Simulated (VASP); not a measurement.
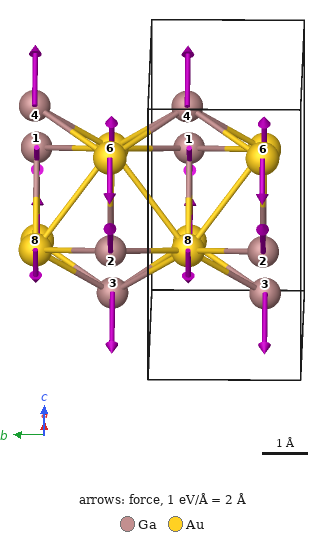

Starting geometry of solid GaAu (set up in Pnma) with the computed forces as purple arrows. A ball-and-stick model of the cell of the calculation, repeated 1 × 2 × 1 with one cell outlined, seen from a free direction.

The run lets cell and atoms move.

The calculation used VASP 6.6.1, Kohn-Sham DFT of a periodic cell, LDA, VASP PAW LDA potentials, recommended.

Input file:
```
SYSTEM = GaAu
  PREC = Accurate
  ENCUT = 600
  EDIFF = 1E-6
  ISMEAR = 1
  SIGMA = 0.1
  LREAL = .False.
  LASPH = .True.
  NELM = 80
  ALGO = Normal
  ISIF = 3
  LWAVE = .False.
  LCHARG = .False.
  IBRION = 2
  NSW = 90
  EDIFFG = -0.01
  KPAR = 4
```

Run as
```bash
cat potpaw_LDA.64/Ga_d/POTCAR potpaw_LDA.64/Au/POTCAR > POTCAR
mpirun -np 4 vasp_std > vasp.out
```

Is this structure relaxed? If not, where do the atoms go?

Answer. It isn't relaxed: the largest force vector, on Ga atoms, is 0.80 eV/Å. The atoms end up moving mostly along the starting forces (cosine between the two patterns 0.89). The largest moves relative to the cell, 0.14 Å, are those of Ga atoms. Largest moves by element: Ga 0.14 Å, Au 0.02 Å. Cell: a 6.267 → 6.019 Å (−4.0 %), b 3.421 → 3.581 Å (+4.7 %), c 6.397 → 6.283 Å (−1.8 %). Volume −1.3 %. Some distances before and after: Ga–Ga 3.198 → 2.937 Å, Au–Ga 2.844 → 2.650 Å, Au–Ga 2.589 → 2.702 Å, Au–Ga 2.640 → 2.578 Å. Bond angles that change, for instance: Au–Ga–Au 77.7° → 72.1°, Au–Ga–Au 83.0° → 87.6°, Au–Ga–Au 131.5° → 127.6°. The space group stays Pnma (No. 62). The energy falls by 44.6 meV per atom in 18 geometry steps. Largest force component: 0.61 eV/Å at the start, 0.006 eV/Å at the end. The pressure goes from 0.34 to −0.01 GPa.

Time and hardware: the LDA cell relaxation behind this (8 atoms in its input) took 28 min of wall time on 4 MPI ranks of Intel Xeon 6975P-C (Granite Rapids). The host was shared, so the time is rough.
